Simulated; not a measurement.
A periodic structure is given below.

```xyz
8
Lattice="6.2800 0.0000 0.0000 0.0000 6.2800 0.0000 0.0000 0.0000 6.2800" Properties=species:S:1:pos:R:3 pbc="T T T"
Gd    0.0000    0.0000    0.0000
Bi    3.1400    0.0000    0.0000
Gd    0.0000    3.1400    3.1400
Bi    3.1400    3.1400    3.1400
Gd    3.1400    0.0000    3.1400
Bi    0.0000    0.0000    3.1400
Gd    3.1400    3.1400    0.0000
Bi    0.0000    3.1400    0.0000
```

**What crystal do these data define?**

The structure is one of GdBi. Its lattice is face-centred cubic, its space group Fm-3m (No. 225). In terms of structure types, this is rock salt (NaCl type). The cell comprises 4 formula units: 4 Gd, 4 Bi. About every Gd there are six Bi in an octahedral arrangement at 3.14 Å. The neighbours of Bi are six Gd in an octahedral arrangement at 3.14 Å. The bonds build a three-dimensional framework.

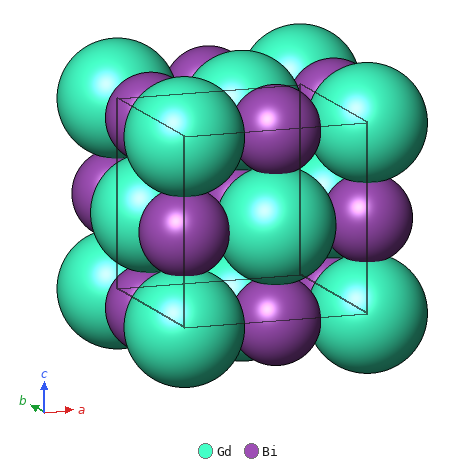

Space-filling representation of a periodic structure, projected slightly off an axis. The outline marks the conventional unit cell.

The structure was taken from a structure listed in the Materials Project. The cell was then strained or its atoms displaced on purpose. It went into a calculation with the program.

Timing: the run behind this (2 atoms in its input) took 7.9 s of wall time on one thread of Intel Xeon Platinum 8275CL (Skylake/Cascade Lake), with a peak memory of 0.5 GiB. The command was `dft run input.yaml --threads 1 --pin off --max-ram 3072MiB --backend cpu --events-out ev --progress --plain --runs-dir out`. The host was shared, so the time is rough. The program was a development build.
